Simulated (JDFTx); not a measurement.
# AlN (F-43m) in JDFTx: equation of state

Aim: energy against volume of AlN in PBEsol, for its equilibrium volume and stiffness.

Program: JDFTx 1.7.0 (patched build). These are calculated values, not measurements. Logs are shortened: lines on timing, memory, paths and dates and some standing lists are left out, and cuts for length are marked. The log counts tension as positive stress, the text compression.

## 1. The crystal as given

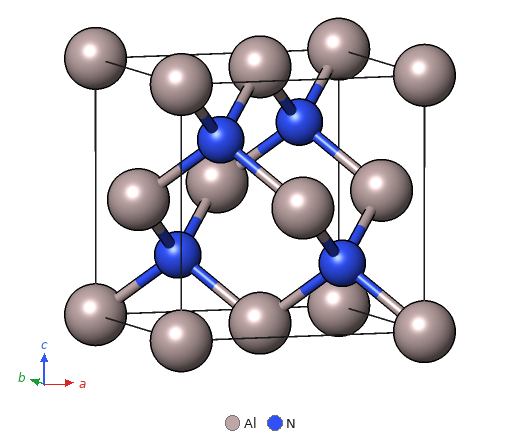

The structure, seen slightly off an axis (aluminium light grey, nitrogen blue).

Measurements of this composition are mostly on another form, of space group No. 186.

## 2. Equation of state, PBEsol, 9.79 Å³/atom (volume scaled by 0.94)

Contents of AlN.in:

```
lattice \
    0.0000000000     4.0428985006     4.0428985006 \
    4.0428985006     0.0000000000     4.0428985006 \
    4.0428985006     4.0428985006     0.0000000000
coords-type Lattice
ion Al     0.0000000000     0.0000000000     0.0000000000 1
ion N      0.2500000000     0.2500000000     0.2500000000 1

ion-species pseudo/Al.upf
ion-species pseudo/N.upf
elec-cutoff 42 336
elec-ex-corr gga-PBEsol
kpoint-folding 10 10 10
elec-smearing Fermi 0.0018374661
elec-n-bands 9
electronic-SCF nIterations 100 energyDiffThreshold 1e-09
electronic-minimize nIterations 30 energyDiffThreshold 1e-7
forces-output-coords Cartesian

dump-name run.$VAR
dump End Ecomponents EigStats BandEigs Kpoints Forces Stress
```

Potentials or basis: PseudoDojo-SR-PBEsol-0.4.1-standard with smoothed tails.

Command:

```
$ jdftx -c 1 -i AlN.in -o AlN.out
```

Output:

```text
*************** JDFTx 1.7.0 (patched build) ***************

Input parsed successfully to the following command list (including defaults):
[... the input with its defaults ...]

---------- Setting up symmetries ----------

Found 48 point-group symmetries of the bravais lattice
Found 24 space-group symmetries with basis
Applied RMS atom displacement 0 bohrs to make symmetries exact.

---------- Initializing the Grid ----------
R =
[            0       4.0429       4.0429  ]
[       4.0429            0       4.0429  ]
[       4.0429       4.0429            0  ]
unit cell volume = 132.163
G =
[  -0.777064   0.777064   0.777064  ]
[   0.777064  -0.777064   0.777064  ]
[   0.777064   0.777064  -0.777064  ]
Minimum fftbox size, Smin = [  48  48  48  ]
Chosen fftbox size, S = [  48  48  48  ]

---------- Initializing tighter grid for wavefunction operations ----------
R =
[            0       4.0429       4.0429  ]
[       4.0429            0       4.0429  ]
[       4.0429       4.0429            0  ]
unit cell volume = 132.163
G =
[  -0.777064   0.777064   0.777064  ]
[   0.777064  -0.777064   0.777064  ]
[   0.777064   0.777064  -0.777064  ]
Minimum fftbox size, Smin = [  36  36  36  ]
Chosen fftbox size, S = [  36  36  36  ]

---------- Exchange Correlation functional ----------
Initalized PBEsol GGA exchange.
Initalized PBEsol GGA correlation.

---------- Setting up pseudopotentials ----------
Width of ionic core gaussian charges (only for fluid interactions / plotting) set to 0

Reading pseudopotential file 'pseudo/Al.upf':
  'Al' pseudopotential, 'PBESOL' functional
  Generated using ONCVPSP code by D. R. Hamann
  3 valence electrons, 2 orbitals, 6 projectors, 1001 radial grid points, with lMax = 2
    3S    l: 0   occupation:  2.0   eigenvalue: -0.283523
    3P    l: 1   occupation:  1.0   eigenvalue: -0.098840
  Core radius for overlap checks: 1.74 bohrs.

Reading pseudopotential file 'pseudo/N.upf':
  'N' pseudopotential, 'PBESOL' functional
  Generated using ONCVPSP code by D. R. Hamann
  5 valence electrons, 2 orbitals, 4 projectors, 1001 radial grid points, with lMax = 1
    2S    l: 0   occupation:  2.0   eigenvalue: -0.678237
    2P    l: 1   occupation:  3.0   eigenvalue: -0.258576
  Core radius for overlap checks: 1.31 bohrs.

Initialized 2 species with 2 total atoms.

Folded 1 k-points by 10x10x10 to 1000 k-points.

---------- Setting up k-points, bands, fillings ----------
Adding inversion symmetry to k-mesh for non-inversion-symmetric unit cell.
Reduced to 47 k-points under symmetry.
Computing the number of bands and number of electrons
Calculating initial fillings.
nElectrons:   8.000000   nBands: 9   nStates: 47

----- Setting up reduced wavefunction bases (one per k-point) -----
average nbasis = 1718.801 , ideal nbasis = 1718.211

---------- Setting up ewald sum ----------
Optimum gaussian width for ewald sums = 1.836215 bohr.
Real space sum over 1331 unit cells with max indices [  5  5  5  ]
Reciprocal space sum over 2197 terms with max indices [  6  6  6  ]

---------- Allocating electronic variables ----------
Initializing wave functions:  linear combination of atomic orbitals
Note: number of bands (9) exceeds available atomic orbitals (8)
Al pseudo-atom occupations:   s ( 2 )  p ( 1 )
N pseudo-atom occupations:   s ( 2 )  p ( 3 )
	FillingsUpdate:  mu: +0.517240975  nElectrons: 8.000000
LCAOMinimize: Iter:   0  F: -11.9270024998270721  |grad|_K:  1.355e-02  alpha:  1.000e+00
	FillingsUpdate:  mu: +0.384357839  nElectrons: 8.000000
LCAOMinimize: Iter:   1  F: -12.0814178567956549  |grad|_K:  7.705e-04  alpha:  3.954e-01  linmin: -5.194e-01  cgtest:  9.160e-01
LCAOMinimize: Encountered beta<0, resetting CG.
[... 5 lines of inner loops ...]
LCAOMinimize: Iter:   4  F: -12.0818820815266292  |grad|_K:  3.529e-07  alpha:  4.061e-01  linmin:  1.062e-04  cgtest:  1.798e-02
	FillingsUpdate:  mu: +0.373804834  nElectrons: 8.000000
LCAOMinimize: Iter:   5  F: -12.0818820817562074  |grad|_K:  3.632e-09  alpha:  9.695e-01  linmin:  7.727e-02  cgtest: -1.470e-01
LCAOMinimize: Converged (|Delta F|<1.000000e-06 for 2 iters).

-------- Electronic minimization -----------
Will mix electronic density at each iteration.
	FillingsUpdate:  mu: +0.373804834  nElectrons: 8.000000
	FillingsUpdate:  mu: +0.343621627  nElectrons: 8.000000
SCF: Cycle:  0   F: -12.150321235828445   dF: -6.844e-02   |Residual|: 8.419e-02   |deigs|: 2.381e-01
	FillingsUpdate:  mu: +0.329797093  nElectrons: 8.000000
SCF: Cycle:  1   F: -12.154628573635762   dF: -4.307e-03   |Residual|: 2.515e-02   |deigs|: 1.354e-02
	FillingsUpdate:  mu: +0.329967064  nElectrons: 8.000000
SCF: Cycle:  2   F: -12.154682188222893   dF: -5.361e-05   |Residual|: 1.021e-02   |deigs|: 3.898e-03
	FillingsUpdate:  mu: +0.331418371  nElectrons: 8.000000
SCF: Cycle:  3   F: -12.154692931478852   dF: -1.074e-05   |Residual|: 1.049e-03   |deigs|: 1.894e-03
	FillingsUpdate:  mu: +0.331338672  nElectrons: 8.000000
SCF: Cycle:  4   F: -12.154693628653893   dF: -6.972e-07   |Residual|: 5.175e-04   |deigs|: 2.635e-04
	FillingsUpdate:  mu: +0.331445400  nElectrons: 8.000000
SCF: Cycle:  5   F: -12.154693958342097   dF: -3.297e-07   |Residual|: 4.457e-05   |deigs|: 2.417e-04
	FillingsUpdate:  mu: +0.331438450  nElectrons: 8.000000
SCF: Cycle:  6   F: -12.154694000858258   dF: -4.252e-08   |Residual|: 1.978e-05   |deigs|: 1.456e-04
	FillingsUpdate:  mu: +0.331431548  nElectrons: 8.000000
SCF: Cycle:  7   F: -12.154694020510570   dF: -1.965e-08   |Residual|: 2.734e-05   |deigs|: 1.958e-04
	FillingsUpdate:  mu: +0.331436316  nElectrons: 8.000000
SCF: Cycle:  8   F: -12.154694023964559   dF: -3.454e-09   |Residual|: 4.069e-06   |deigs|: 9.553e-05
	FillingsUpdate:  mu: +0.331436949  nElectrons: 8.000000
SCF: Cycle:  9   F: -12.154694025420421   dF: -1.456e-09   |Residual|: 5.046e-06   |deigs|: 1.008e-04
	FillingsUpdate:  mu: +0.331436632  nElectrons: 8.000000
SCF: Cycle: 10   F: -12.154694025654347   dF: -2.339e-10   |Residual|: 1.268e-06   |deigs|: 4.552e-05
	FillingsUpdate:  mu: +0.331436816  nElectrons: 8.000000
SCF: Cycle: 11   F: -12.154694025762655   dF: -1.083e-10   |Residual|: 8.765e-07   |deigs|: 5.582e-05
SCF: Converged (|Delta E|<1.000000e-09 for 2 iters).

Setting wave functions to eigenvectors of Hamiltonian

# Stress tensor in Cartesian coordinates [Eh/a0^3]:
[ -0.000529025            0            0  ]
[            0 -0.000529025            0  ]
[            0            0 -0.000529025  ]

# Ionic positions in lattice coordinates:
ion Al   0.000000000000000   0.000000000000000   0.000000000000000 1
ion N   0.250000000000000   0.250000000000000   0.250000000000000 1

# Forces in Cartesian coordinates:
force Al  -0.000000000000000  -0.000000000000000   0.000000000000000 1
force N  -0.000000000000000  -0.000000000000000   0.000000000000000 1

# Energy components:
   Eewald =      -11.1271275790131838
       EH =        2.7239332614228955
     Eloc =       -7.7428054026203226
      Enl =       -0.6537621801005695
      Exc =       -4.2476435852868395
 Exc_core =        0.6062974947864107
       KE =        8.2864139650489541
-------------------------------------
     Etot =      -12.1546940257626552
       TS =        0.0000000000000003
-------------------------------------
        F =      -12.1546940257626552

IonicMinimize: Iter:   0  F: -12.154694025762655  |grad|_K:  3.102e-36
IonicMinimize: Converged (|grad|_K<1.000000e-04).

#--- Lowdin population analysis ---
# oxidation-state Al +1.064
# oxidation-state N -1.004

Dumping 'run.eigStats' ...
	eMin: -0.286631 at state 0 ( [ +0.000000 +0.000000 +0.000000 ] spin 0 )
	HOMO: +0.276497 at state 0 ( [ +0.000000 +0.000000 +0.000000 ] spin 0 )
	mu  : +0.331437
	LUMO: +0.394681 at state 30 ( [ +0.000000 +0.500000 +0.500000 ] spin 0 )
	eMax: +0.972696 at state 11 ( [ +0.000000 +0.100000 -0.400000 ] spin 0 )
	HOMO-LUMO gap: +0.118183
	Optical gap  : +0.171745 at state 0 ( [ +0.000000 +0.000000 +0.000000 ] spin 0 )
Done!
[note: mu as printed may lie anywhere between the filled and the empty levels]
```

Wall time 35 s (1 thread of Arm Neoverse V2, shared host); peak memory 0.08 GiB.

What came out:

- Free energy: -330.7461 eV
- Pressure: 15.6 GPa
- Band gap on the k mesh: 3.22 eV, indirect (least direct gap 4.67 eV)
- Loewdin charges: Al +1.06; N -1.00 e

[end of part 1 of 2]
